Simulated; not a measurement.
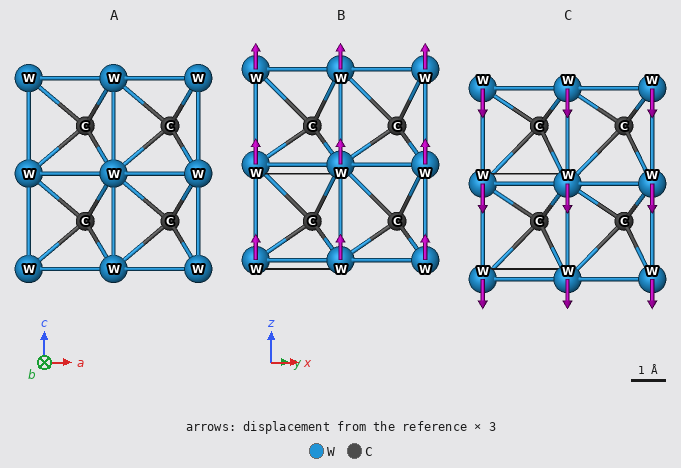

Energy scan for a crystal of WC (P-6m2), in which the whole W sublattice is shifted rigidly, along Cartesian [0 0 1], all else fixed. Style: ball-and-stick. Shown: the cell of the calculation, repeated 2 × 2 × 2 with one cell outlined, along the b axis. Purple arrows: displacements from the reference.

The calculation used DFT PBE, scalar-relativistic, plane waves, PAW. (plane-wave cutoff 420 eV; k-point mesh 18 × 18 × 16; occupations gaussian; smearing width 0.15 eV; no spin polarisation). Energies (free energies at the smearing named) are counted from the cell as listed in its source, which wasn't relaxed.

Order these geometries by energy, lowest first.

Answer. Lowest first: A (the displacement 0.00 Å, 0 meV/cell), B (the displacement 0.2625 Å, 537 meV/cell), C (the displacement −0.30 Å, 712 meV/cell). Over the whole scan: of the computed points the lowest is at the displacement 0.00 Å, 0 meV/cell. The curvature at zero is about 15 eV/Å² per cell. The well is symmetric. At the highest point the shortest interatomic distance is 2.01 Å, against 2.19 Å in the reference. The distortion takes the space group from P-6m2 to P3m1.

Time and hardware: 9 of the runs behind this (PBE single point; inputs of 2 atoms) took 7.7 to 17 s of wall time each (median 12 s), on one thread of Arm Neoverse V1 or Intel Xeon Platinum 8488C (Sapphire Rapids). The hosts were shared, and the program was a development build.
